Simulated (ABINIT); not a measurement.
# Phonon calculation of FeSi2 (part 4 of 4)

The same run, continued: FeSi2 (3 atoms in the cell); Kohn-Sham DFT of a periodic cell, PBEsol, DFT+U, unnamed-code PAW PBE default generated set, frozen core, spin-polarised (ABINIT 10.8.3); cutoff 380.96 eV, 8×8×4 k-mesh, fermi-dirac of 0.05 eV, collinear spins. The structure derives from an entry of the Crystallography Open Database. The run did not end well. The settings are looser than a standard set-up, so the numbers are not reference values.

Geometry of the input (Å; fractional positions):
```
2.6840  0.0000  0.0000
0.0000  2.6840  0.0000
0.0000  0.0000  5.1280
Fe 0.0000  0.0000  0.0000
Si 0.5000  0.5000  0.7300
Si 0.5000  0.5000  0.2700
```

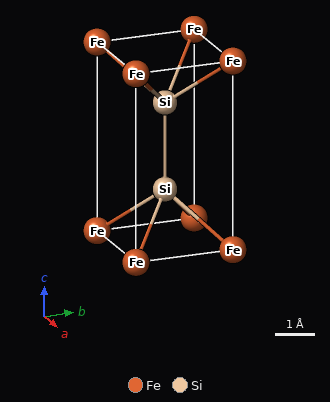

**Figure 1.** The input geometry (ball-and-stick view of the cell of the calculation, seen at an oblique angle). An atom can appear more than once, as a periodic image.

## What the program printed, continued
```
 ------------------------------------------------------------------------------------------------------------
 Radius=ratsph(iatom), smearing ratsm=  0.0000. Diff(up-dn)=approximate z local magnetic moment.
    Atom    Radius    up_density   dn_density  Total(up+dn)  Diff(up-dn)
    1 Fe   2.63806   -55.913609    68.996110     13.082502  -124.909719
    2 Si   2.63806     2.697435    -4.297842     -1.600407     6.995278
    3 Si   2.63806     1.481351    -5.604919     -4.123568     7.086271
 ------------------------------------------------------------------------------------------------------------
  Sum:               -51.734822    59.093348      7.358526  -110.828171
 Total magnetization (from the atomic spheres):             -110.828171
 Total magnetization (exact up - dn):                       -109.806705

================================================================================

 ----iterations are completed or convergence reached----

 Mean square residual over all n,k,spin=   10.273E-14; max=  69.251E-13

 2DEtotal=   -0.9366854286E+01 Ha. Also 2DEtotal=   -0.254885089879E+03 eV
    (2DErelax=   -1.7109867061E+02 Ha. 2DEnonrelax=    1.6173181633E+02 Ha)
    (  non-var. 2DEtotal :   -9.3597303829E+00 Ha)

================================================================================

 ---- first-order wavefunction calculations are completed ----

 ==> Compute Derivative Database <==

  Dynamical matrix, in cartesian coordinates,
   if specified in the inputs, asr has been imposed
     j1       j2             matrix element
  dir pert dir pert     real part    imaginary part

   1    1   1    1         0.0961485565         0.0000000000
   1    1   1    2        -0.0480742782        -0.0000000000
   1    1   1    3        -0.0480742782        -0.0000000000

   2    1   2    1         0.0961485565        -0.0000000000
   2    1   2    2        -0.0480742782         0.0000000000
   2    1   2    3        -0.0480742782         0.0000000000

   3    1   3    1         0.1257579180        -0.0000000000
   3    1   3    2        -0.0628789590         0.0000000000
   3    1   3    3        -0.0628789590        -0.0000000000

   1    2   1    1        -0.0480725553         0.0000000000
   1    2   1    2         0.0519293109        -0.0000000000
   1    2   1    3        -0.0038567557         0.0000000000

   2    2   2    1        -0.0480725553        -0.0000000000
   2    2   2    2         0.0519293109         0.0000000000
   2    2   2    3        -0.0038567557         0.0000000000

   3    2   3    1        -0.0628799197        -0.0000000000
   3    2   3    2        -0.0996703263         0.0000000000
   3    2   3    3         0.1625502460        -0.0000000000

   1    3   1    1        -0.0480725553         0.0000000000
   1    3   1    2        -0.0038567557        -0.0000000000
   1    3   1    3         0.0519293109        -0.0000000000

   2    3   2    1        -0.0480725553        -0.0000000000
   2    3   2    2        -0.0038567557        -0.0000000000
   2    3   2    3         0.0519293109         0.0000000000

   3    3   3    1        -0.0628799197         0.0000000000
   3    3   3    2         0.1625502460         0.0000000000
   3    3   3    3        -0.0996703263        -0.0000000000

  Phonon wavevector (reduced coordinates) :  0.00000  0.00000  0.00000
 Phonon energies in Hartree :
  -2.263144E-03 -1.195751E-08 -1.160833E-08  0.000000E+00  1.043859E-03
   1.043859E-03  1.372383E-03  1.372383E-03  1.569557E-03
 Phonon frequencies in cm-1    :
  -4.967028E+02 -2.624370E-03 -2.547734E-03  0.000000E+00  2.291005E+02
   2.291005E+02  3.012033E+02  3.012033E+02  3.444780E+02

== END DATASET(S) ==============================================================
================================================================================

 -outvars: echo values of variables after computation  --------
            acell      5.0720249219E+00  5.0720249219E+00  9.6905155737E+00 Bohr
           etotal1    -1.3223734749E+02
           etotal2    -9.3668542857E+00
            fcart1    -0.0000000000E+00 -0.0000000000E+00  7.2280144832E-20
                       1.5926451060E-28  1.6921854251E-28  1.3896571415E-03
                      -1.5926451060E-28 -1.6921854251E-28 -1.3896571415E-03
            fcart2     0.0000000000E+00  0.0000000000E+00  0.0000000000E+00
                       0.0000000000E+00  0.0000000000E+00  0.0000000000E+00
                       0.0000000000E+00  0.0000000000E+00  0.0000000000E+00
           strten1    -4.8582553646E-05 -4.8582553646E-05  2.1439262214E-04
                       0.0000000000E+00  0.0000000000E+00  0.0000000000E+00
           strten2     0.0000000000E+00  0.0000000000E+00  0.0000000000E+00
                       0.0000000000E+00  0.0000000000E+00  0.0000000000E+00
           xangst      0.0000000000E+00  0.0000000000E+00  0.0000000000E+00
                       1.3420000000E+00  1.3420000000E+00  3.7434400000E+00
                       1.3420000000E+00  1.3420000000E+00  1.3845600000E+00
             xred      0.0000000000E+00  0.0000000000E+00  0.0000000000E+00
                       5.0000000000E-01  5.0000000000E-01  7.3000000000E-01
                       5.0000000000E-01  5.0000000000E-01  2.7000000000E-01
 Calculation completed.
```

## What the run reported

```csv
quantity,value
outcome,not converged
space group (tolerance 0.01 Å),P4/mmm (123)
electrons treated,24
free energy,−3598.3615 eV
Fermi energy,9.683 eV
net moment of the cell,0.97 μB
pressure,−1.15 GPa
largest force (length of the vector),0.071 eV/Å
wall time,29 min
peak memory,1.5 GiB
```

## What went wrong

Settings noted for this run: nnsclo set to 3. The run did not converge. Its last values aren't those of a finished run. Notes on the run: was not enough SCF cycles. Points of doubt noted for this run: atoms not at rest; k mesh coarse for metal response; PAW spheres overlap.

Hardware used: one thread of Intel Xeon 6975P-C (Granite Rapids). The host was shared with other jobs.
